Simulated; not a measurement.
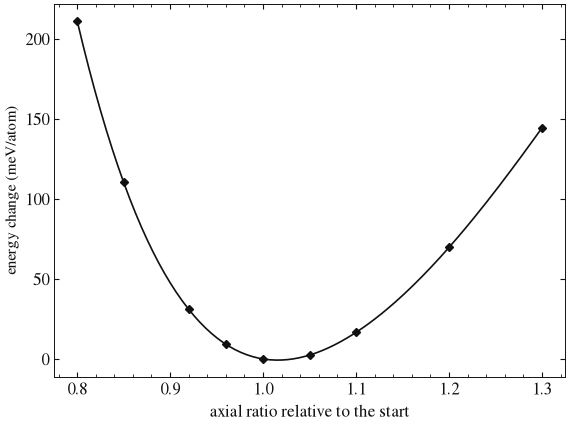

Plotted: energy change against relative axial ratio for BaO, space group P4/nmm (No. 129).

Starting cell:
```
CELL_PARAMETERS angstrom
4.75922 0.00000 0.00000
0.00000 4.75922 0.00000
0.00000 0.00000 3.95136
ATOMIC_POSITIONS crystal
Ba 0.00000 0.50000 0.27246
Ba 0.50000 0.00000 0.72754
O 0.50000 0.50000 0.00000
O 0.00000 0.00000 0.00000
```

How it was computed, with an electronic-structure code: deformation of a crystal at fixed volume, lengths along the axis scaled against those across it, fractional coordinates fixed, by plane-wave density functional theory with PAW datasets, free energies less that of the undisturbed cell, pressure positive in compression; scalar-relativistic. Level: PBE, no spin polarisation.

- wave cutoff: 420 eV
- k mesh: 6×6×6
- occupations: Gaussian
- smearing width: 0.05 eV
- k shift: (0, 0, 0) (mesh steps)
- start: as given
- path: tetragonal
- axis direction: (0, 0, 1) (Cartesian unit vector)

From this curve and the settings, what does the calculation give for the pressure and gap on the k mesh at the same points?

The pressure rises from −5.059 GPa at relative axial ratio 0.80 to 0.837 GPa at 1.30, and changes sign near 1.16. The gap on the k mesh stays open and runs from 2.374 eV at relative axial ratio 0.80 to 2.323 eV at 1.30, with its largest value, 2.837 eV, at 1.00.

| axial ratio relative to the start | pressure (GPa) | gap on the k mesh (eV) |
| --- | --- | --- |
| 0.80 | −5.059 | 2.374 |
| 0.85 | −4.317 | 2.616 |
| 0.92 | −3.121 | 2.794 |
| 0.96 | −2.447 | 2.832 |
| 1.00 | −1.816 | 2.837 |
| 1.05 | −1.108 | 2.810 |
| 1.10 | −0.504 | 2.754 |
| 1.20 | 0.374 | 2.574 |
| 1.30 | 0.837 | 2.323 |

Caveats: reference crystal is not relaxed; the atomic fractions, and in a volume scan the shape, are frozen while scaling, which makes layered, chain and framework solids too stiff.

Run times: 9 of the runs behind this (PBE single point; inputs of 4 atoms) took 8.1 to 9.3 s of wall time each (median 8.3 s), on one thread (processor not recorded). The program was a development build.
